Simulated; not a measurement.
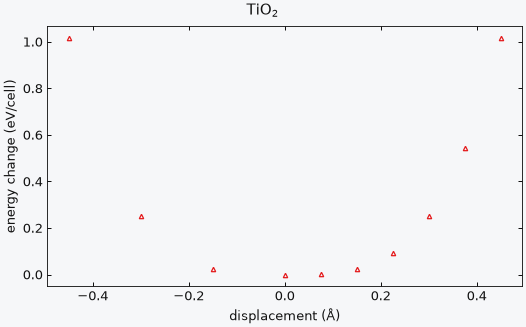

Plotted: energy change against displacement for TiO₂, space group P4_2/mnm (No. 136).

The given structure:
```
CELL_PARAMETERS angstrom
4.59125 0.00000 0.00000
0.00000 4.59125 0.00000
0.00000 0.00000 2.93899
ATOMIC_POSITIONS crystal
Ti 0.00000 0.00000 0.00000
Ti 0.50000 0.50000 0.50000
O 0.30444 0.30444 0.00000
O 0.19556 0.80444 0.50000
O 0.69556 0.69556 0.00000
O 0.80444 0.19556 0.50000
```

Calculation: one atom of a crystal moved along a line, all else fixed, by plane-wave density functional theory with PAW datasets, free energies less that of the undisturbed cell, pressure positive in compression; scalar-relativistic. Level: PBEsol, no spin polarisation.

```csv
setting,value
wave cutoff,420 eV
k mesh,6×6×10
occupations,Gaussian
smearing width,0.05 eV
k shift,"(0, 0, 0) (mesh steps)"
start,relaxed
moved atom,1
direction,"(0, 0, 1) (Cartesian unit vector)"
```

The points at displacement −0.3, 0.15 and 0.45 follow from computed ones by symmetry.

From this curve and the settings, what does the calculation give for the force along the direction (sum over moved atoms), pressure and gap on the k mesh at the same points?

The force along the direction (sum over moved atoms) falls from 7.6 eV/Å at displacement −0.450 Å to −7.6 eV/Å at 0.450 Å, and changes sign near 0.00 Å. The pressure goes from 16.3 GPa at displacement −0.450 Å to 16.3 GPa at 0.450 Å, not monotonically, with a low of 0.0 GPa at 0.000 Å. The gap on the k mesh stays open and runs from 2.519 eV at displacement −0.450 Å to 2.519 eV at 0.450 Å, with its least value, 1.869 eV, at 0.000 Å.

| displacement (Å) | force along the direction (sum over moved atoms) (eV/Å) | pressure (GPa) | gap on the k mesh (eV) |
| --- | --- | --- | --- |
| −0.450 | 7.6 | 16.3 | 2.519 |
| −0.300 | 2.9 | 7.0 | 2.226 |
| −0.150 | 0.5 | 1.7 | 1.991 |
| 0.000 | 0.0 | 0.0 | 1.869 |
| 0.075 | −0.1 | 0.4 | 1.926 |
| 0.150 | −0.5 | 1.7 | 1.991 |
| 0.225 | −1.4 | 3.9 | 2.093 |
| 0.300 | −2.9 | 7.0 | 2.226 |
| 0.375 | −5.0 | 11.1 | 2.367 |
| 0.450 | −7.6 | 16.3 | 2.519 |

Time and hardware: 7 of the runs behind this (PBEsol single point; inputs of 6 atoms) took 6.5 to 13 s of wall time each (median 10 s), on one thread of Intel Xeon Platinum 8488C (Sapphire Rapids). Launch command: `dft run input.yaml --threads 1 --pin off --max-ram 2560MiB --backend cpu --events-out ev --progress --plain --runs-dir out`. The hosts were shared with other jobs. The program was a development build.
